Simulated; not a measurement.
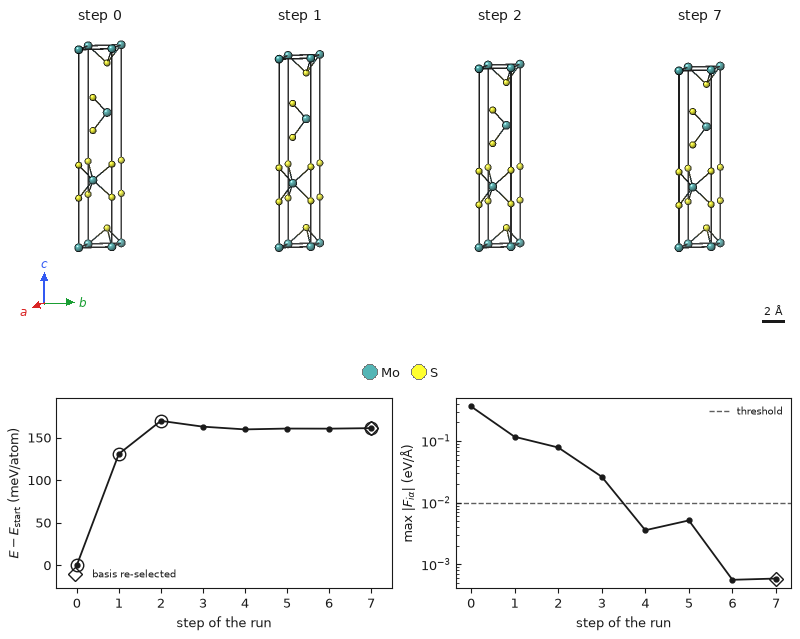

Frames of a relaxation of solid MoS₂ (set up in R3m), marked on the history of the run. A ball-and-stick model of the conventional cell (3 times the calculation's cell), seen slightly off an axis. Lengths and directions refer to the drawn axes.

The run lets cell and atoms move.

Method: Kohn-Sham DFT of a periodic cell, r2SCAN, built-in PAW.

The input:
```yaml
crystal:
  lattice:
    - [1.58, 0.9122134253, 6.15]
    - [-1.58, 0.9122134253, 6.15]
    - [0.0, -1.8244268506, 6.15]
  atoms:
    - { symbol: Mo, position: [0.0, 0.0, 0.0] }
    - { symbol: S, position: [0.417, 0.417, 0.417] }
    - { symbol: S, position: [0.25, 0.25, 0.25] }
hamiltonian:
  xc: r2scan
  pseudopotentials: { kind: paw }
kpoints:
  mp_grid: { grid: [10, 10, 10] }
scf:
  occupations: { method: fermi_dirac, width: 0.05 }
output:
  forces: true
  stress: true
  eigenvalues: true
relax:
  f_tol: 0.01
  max_steps: 40
  cell: { stress_tol: 0.05, p_target: 20.0 }
```

Launched with:
```bash
dft run input.yaml --threads 2 --pin off --max-ram 5632MiB --backend cpu --events-out ev --progress --plain --runs-dir out
```

### Describe the path.

The energy rises by 161 meV per atom in 6 accepted moves (7 points after the start). With the target pressure of 20 GPa, the enthalpy E + pV changes by −192 meV per atom. The largest force component goes from 0.36 to 0.00059 eV/Å. The pressure goes from 4.18 to 19.99 GPa. The SCF was repeated once at an unchanged geometry on a basis and grid sized afresh for the cell, which shifted the energy by 0.6 meV per atom at most. The largest moves relative to the cell, 0.18 Å, are those of S atoms. Mo stays in place. Cell: a = b 3.160 → 3.066 Å (−3.0 %), c 18.450 → 16.465 Å (−10.8 %). Volume −16.0 %. Near-neighbour distances that change, for instance: Mo–Mo 3.160 → 3.066 Å, Mo–S 2.386 → 2.352 Å. Bond angles that change, for instance: S–Mo–S 80.4° → 82.5°. The space group stays R3m (No. 160). Energy changes below include the shifts from bases selected anew. From step 0 to 1: S atoms move most (0.12 Å), volume −13.0 %, energy +131 meV per atom. From step 1 to 2: S atoms move most (0.06 Å), volume −3.8 %, energy +38.9 meV per atom. From step 2 to 7: volume +0.4 %, energy −8.5 meV per atom.

The r2SCAN cell relaxation behind this (3 atoms in its input) took 58 s (wall time) on 2 threads of Intel Xeon Platinum 8488C (Sapphire Rapids), with a peak memory of 0.61 GiB. The host was shared with other jobs. The program was a development build.
